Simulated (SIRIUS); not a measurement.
System: TaS₂ (space group R3m).

Method: all-electron LAPW DFT, no spin polarisation; energies at scaled volumes of the given cell, shape and fractions fixed, counted from the fit's minimum, third-order Birch-Murnaghan fit (SIRIUS 7.12.0). All runs: no spin polarisation.

k mesh 9×9×9; occupations Fermi–Dirac; smearing width 0.05 eV; potentials all electron FP LAPW.

Predict the energy against volume, with one curve for each functional. The cases: PBEsol; PBE.

The fitted equilibrium volumes, smallest first, are PBEsol 19.914, PBE 20.589 Å³/atom. The fitted bulk moduli, smallest first, are PBE 121.6, PBEsol 131.0 GPa.

PBEsol:
| volume (Å³/atom) | energy (meV/atom) |
| --- | --- |
| 19.13 | 13.54 |
| 19.54 | 3.03 |
| 19.94 | 0.01 |
| 20.35 | 3.77 |
| 20.76 | 13.61 |
| 21.16 | 28.91 |
| 21.57 | 49.16 |

PBE:
| volume (Å³/atom) | energy (meV/atom) |
| --- | --- |
| 19.13 | 44.49 |
| 19.54 | 22.32 |
| 19.94 | 8.09 |
| 20.35 | 1.06 |
| 20.76 | 0.52 |
| 21.16 | 5.84 |
| 21.57 | 16.44 |

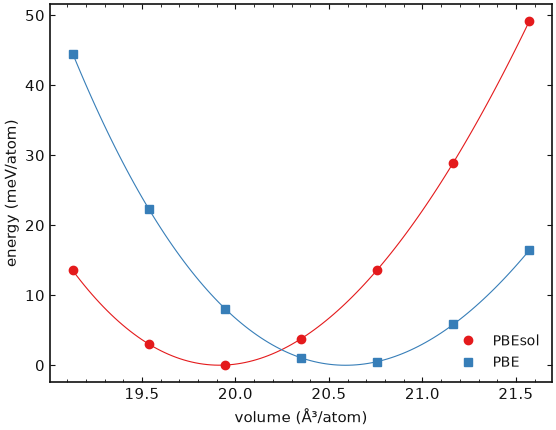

Note: the atomic fractions, and in a volume scan the shape, are frozen while scaling, which makes layered, chain and framework solids too stiff.

Wall-clock times with 3 atoms in the input: PBEsol equation of state, 40 min on one thread of Arm Neoverse V2; PBE equation of state, 56 min on one thread of Arm Neoverse V1. Each time covers all that its run computed. The hosts were shared with other jobs, which can slow a run.
